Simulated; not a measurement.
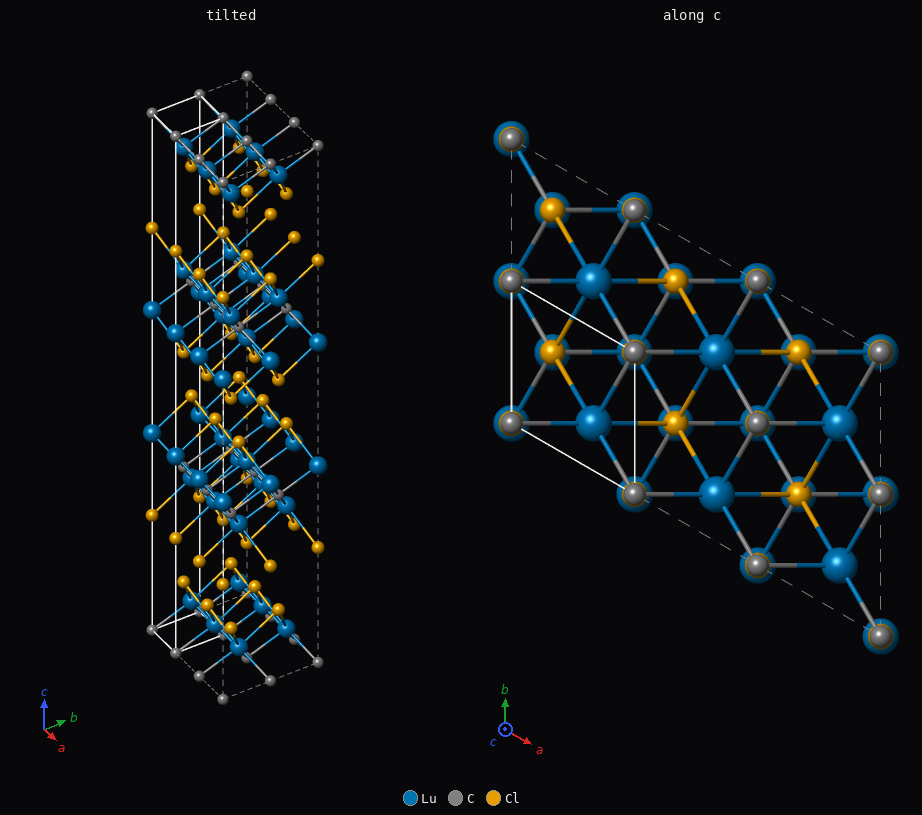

Drawn in the ball-and-stick manner and seen slightly off an axis and along the c axis. Solid lines give the conventional unit cell, repeated here 3×2×1 times.

Lu$_{2}$CCl$_{2}$, space group R-3m (No. 166), a = 3.58 Å, b = 3.58 Å, c = 27.10 Å, α = 90.00°, β = 90.00°, γ = 120.00°.

Results below were computed with DFT, HSE06, plane waves, PAW; the settings were 420 eV cutoff, k-points about 0.34 Å⁻¹ apart, no spin polarisation.

Does it come out as a metal, or with a gap?

Answer. A semiconductor at this level, with a gap of 1.70 eV, indirect; the smallest direct gap is 1.85 eV.

What is the pressure at this volume?

Answer. The computed pressure is 2.5 GPa (compressed: it would expand).

Origin of the cell: a structure listed in the Materials Project. Earlier steps of the study, as a rule a relaxation of our own, may have changed the cell and positions, so they can lie some per cent off the listed ones. An electronic-structure calculation with the program was run on it.

The HSE06 single point behind this (5 atoms in its input) took 4.9 min of wall time on 4 threads of Arm Neoverse V1, with a peak memory of 4.1 GiB. Command: `dft run input.yaml --threads 4 --pin off --max-ram 4608MiB --backend cpu --events-out ev --progress --plain --runs-dir out`. The host was shared with other jobs. The program was a development build.
